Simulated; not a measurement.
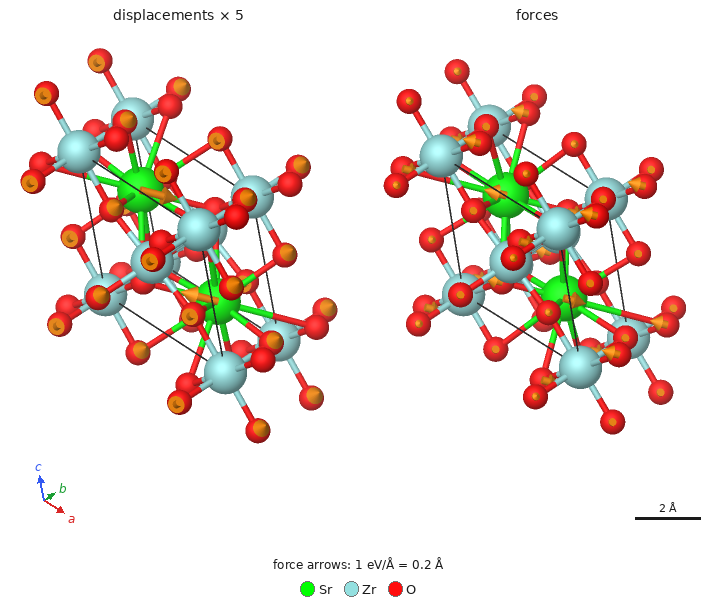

Left: solid SrZrO3 (set up in Imma) in its unrelaxed database cell, with orange arrows for the displacements applied to it (without the part that the change of the cell carries along). Right: the displaced structure with the computed forces. Besides, the cell is strained by +1.5 % along [1 0 1], −4.2 % along [0 1 1], −4.8 % along [1 1 0] (volume −7.5 %). A ball-and-stick model of the cell of the calculation, seen slightly off an axis.

The calculation used DFT PBE, scalar-relativistic, plane waves, PAW. Settings: plane-wave cutoff 420 eV; k-point mesh 6 × 6 × 6; occupations gaussian; smearing width 0.02 eV; no spin polarisation.

Question: How do the forces relate to the distortion?

Answer: Atoms are displaced by up to 0.25 Å (root mean square over those that move 0.16 Å) relative to the cell. No relaxation follows. It costs 229 meV per atom. The pressure goes from 2.6 to 25.5 GPa. The principal stresses (compression positive) are 43.0 GPa along [1 1 0], 27.1 GPa along [0 1 1], 6.6 GPa along [1 0 1]. The largest forces, 3.7 eV/Å, act on 2 Sr atoms of the calculation's cell. The forces mostly point back along the displacements (cosine −0.80). The gap on the k-mesh: 3.62 eV before, 3.61 eV after. Near-neighbour distances before and after: O–Sr 2.506 → 2.093 Å, O–Sr 3.205 → 2.949 Å, O–Sr 2.627 → 2.805 Å, O–Sr 2.964 → 2.808 Å. The space group stays Imma (No. 74).

Time and hardware: of two timed runs behind this (PBE single point; inputs of 10 atoms), the shorter needed 11 s of wall time and the longer 12 s, on 2 threads of Intel Xeon Platinum 8375C (Ice Lake). Launch command: `dft run input.yaml --threads 2 --pin off --max-ram 3584MiB --backend cpu --events-out ev --progress --plain --runs-dir out`. The hosts were shared with other jobs. The program was a development build.
